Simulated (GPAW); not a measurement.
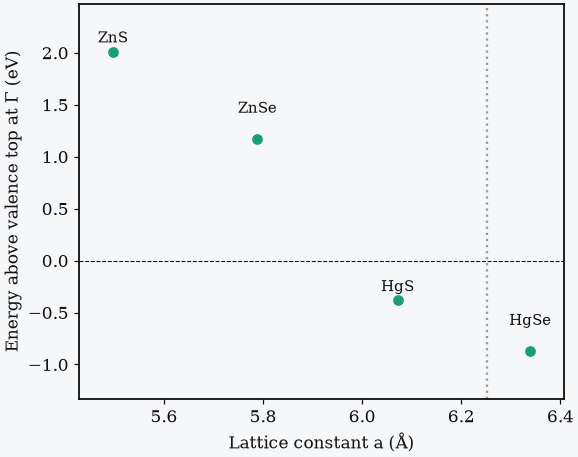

Lowest conduction level at Γ, counted from the valence-band top at Γ, for five zincblende crystals against the lattice constant, each in the cell that this method relaxed. A negative value at Γ means that the s-like level, then filled, lies under the p-like triplet: the bands are inverted and there is no gap. All by GPAW with revPBE, without spin-orbit coupling, no moments; potentials: the program's PAW data sets (release 1.2.1) made for this functional.

```
compound  a (Å)  k mesh  Γ (eV)
     ZnS  5.497   9×9×9    2.01
    ZnSe  5.788   8×8×8    1.17
     HgS  6.071   8×8×8   −0.38
    HgSe  6.339   8×8×8   −0.87
```

**CdSe (a = 6.253 Å, dotted line) is left out. Estimate its value at Γ.**

A straight line through the other values at Γ gives −0.71 eV. The run gives 0.56 eV at Γ, so the line misses by 1.28 eV: a straight line in the lattice constant doesn't capture this level.

**Does the value at Γ follow the lattice constant?**

Loosely: it tends to fall by about 2.9 eV per Å (correlation −0.88). More than one element changes from compound to compound, so size isn't the only cause. The lowest value is −0.87 eV (HgSe) and the highest 2.01 eV (ZnS).

Later steps reuse the first step's grids. Spin-orbit coupling is left out, which matters for Hg and Se. LDA, GGA and most meta-GGA functionals understate gaps. The usual form of HgS is cinnabar. The usual form of CdSe is wurtzite, though both occur. Whether the bands of zincblende HgS are inverted is disputed; GW and measurements point to a positive gap.

Run times: 5 timed runs behind this (revPBE cell relaxation; inputs of 2 atoms) needed 67 s to 2.9 min of wall time each (median 83 s), on one thread of various Arm Neoverse and Intel Xeon processors. The hosts were shared with other jobs.
